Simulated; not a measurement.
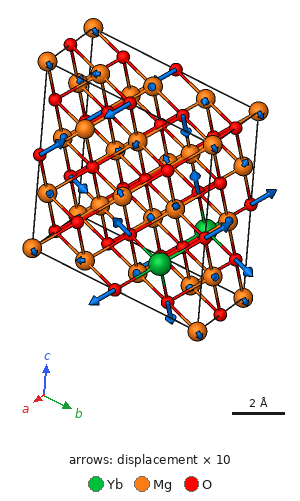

This is a relaxation of a defect cell of composition YbMg15O16. The starting structure is drawn; blue arrows show the displacements, 10 times their true length.

The picture is a ball-and-stick view of the cell of the calculation, seen slightly off an axis.

The calculation used DFT PBE+U, scalar-relativistic, plane waves, PAW. Set-up: plane-wave cutoff 420 eV; k-point mesh 2 × 2 × 2; occupations gaussian; smearing width 0.02 eV; mesh shifted by (0.5, 0.5, 0.5); U Yb 6.0 eV; no spin polarisation; atoms relaxed in a fixed cell; force threshold 0.03 eV/Å; at most 40 steps.

Which element moves most?

Answer. Oxygen: up to 0.13 Å, against 0.04 Å for magnesium.

Describe the change and its energy.

Answer. The energy falls by 1.094 eV per cell of the calculation in 3 geometry steps. Largest force component: 2.8 eV/Å at the start, 0.0032 eV/Å at the end. The largest moves, 0.13 Å, are those of O atoms. By element the largest moves are O 0.13 Å, Mg 0.04 Å. Yb stays in place. The cell doesn't change. Near-neighbour distances that change, for instance: O–Yb 2.127 → 2.253 Å, Mg–O 2.127 → 2.001 Å, Mg–Yb 3.008 → 3.047 Å, Mg–O 2.127 → 2.157 Å. Bond angles that change, for instance: Mg–O–Mg 180.0° → 174.8°, O–Mg–O 90.0° → 95.2°, O–Mg–O 90.0° → 86.6°.

Limits of the set-up: the periodic images lie only 7.4 Å apart, so the values are limited by the cell's size.

Time and hardware: the PBE+U relaxation behind this (32 atoms in its input) took 23 s on 8 threads of Intel Xeon at 2.5 GHz (Skylake/Cascade Lake), with a peak memory of 0.89 GiB. Launch command: `dft run input.yaml --threads 8 --pin off --max-ram 16384MiB --backend cpu --events-out ev --progress --plain --runs-dir out`. The host was shared with other jobs. The program was a development build.
